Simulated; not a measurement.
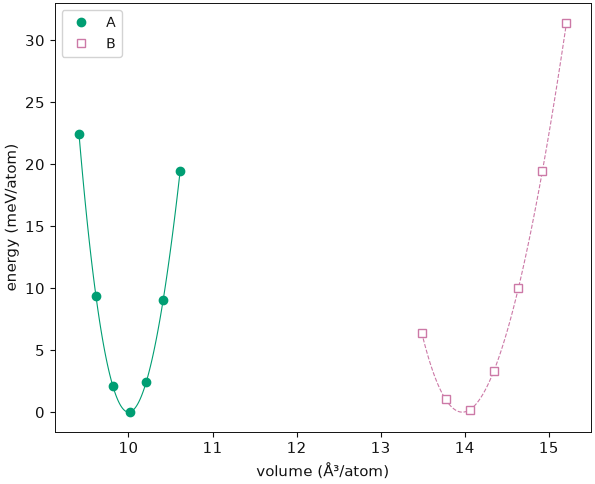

The figure compares two calculations of the energy against volume, each curve from its own zero. The first is for YbO, space group Fm-3m (No. 225).

The cell holds 2 atoms.

Computed with an electronic-structure code: plane-wave DFT, collinear spins; energies at scaled volumes of the given cell, shape and fractions fixed, counted from the fit's minimum, third-order Birch-Murnaghan fit. Level: PBE, collinear spin.

k mesh 9×9×9; occupations Fermi–Dirac; smearing width 0.05 eV; potentials built-in PAW; wave cutoff 420 eV; density cutoff 1680 eV.

In the second, Yb is replaced by Fe on all its sites, which gives FeO in the same structure. The second calculation uses k mesh 11×11×11.

Which of A and B is the second calculation, and what did the change do?

A. The equilibrium volume falls from 13.97 to 10.00 Å³/atom (−28 %) and the bulk modulus rises from 113 to 185 GPa (+64 %).

V0 and the bulk modulus come from third-order Birch–Murnaghan fits.

Timing: of two timed runs behind this (PBE equation of state; inputs of 2 atoms), the shorter took 13 s of wall time and the longer 27 s, on 1 to 2 threads of Arm Neoverse V2 or Intel Xeon at 2.3 GHz. The hosts were shared with other jobs. The program was a development build.
